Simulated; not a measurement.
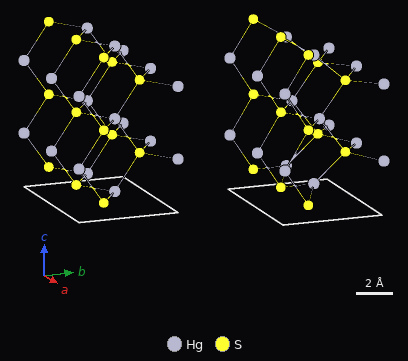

Two geometries of a slab of composition HgS (cut from the F-43m phase), drawn at one scale. One is the start of a relaxation, the other its converged end. Style: ball-and-stick. Shown: the 2 × 1 repeat of the cell, outlined in the plane, without the vacuum, slightly off an axis.

Theory: DFT PBE, scalar-relativistic, plane waves, PAW. Settings: plane-wave cutoff 420 eV; k-point mesh 8 × 6 × 1; occupations gaussian; smearing width 0.1 eV; no spin polarisation; dipole correction; atoms relaxed in a fixed cell; force threshold 0.02 eV/Å; at most 60 steps.

### Which one is relaxed?

The right one is the relaxed one. The slab is the (1 1 0) face of HgS. The largest moves relative to the layer's centre, 0.57 Å, are those of Hg atoms. Largest moves by element: Hg 0.57 Å, S 0.15 Å. The cell doesn't change. Among the contacts that change: Hg–S 2.594 → 2.497 Å, Hg–S 2.594 → 2.656 Å, Hg–S 2.594 → 2.534 Å, Hg–S 2.594 → 2.564 Å. Among the angles between lasting bonds that change: Hg–S–Hg 109.5° → 92.7°, Hg–S–Hg 109.5° → 94.1°, S–Hg–S 109.5° → 121.1°. Over 5 geometry steps the energy falls by 0.886 eV per cell of the calculation. Largest force component: 1 eV/Å at the start, 0.014 eV/Å at the end.

Run time: the PBE relaxation behind this (10 atoms in its input) took 3.3 min (wall time) on 4 threads of Arm Neoverse V1, with a peak memory of 1.5 GiB. The command was `dft run input.yaml --threads 4 --pin off --max-ram 10240MiB --backend cpu --events-out ev --progress --plain --runs-dir out`. The host was shared, so the time is rough. The program was a development build.
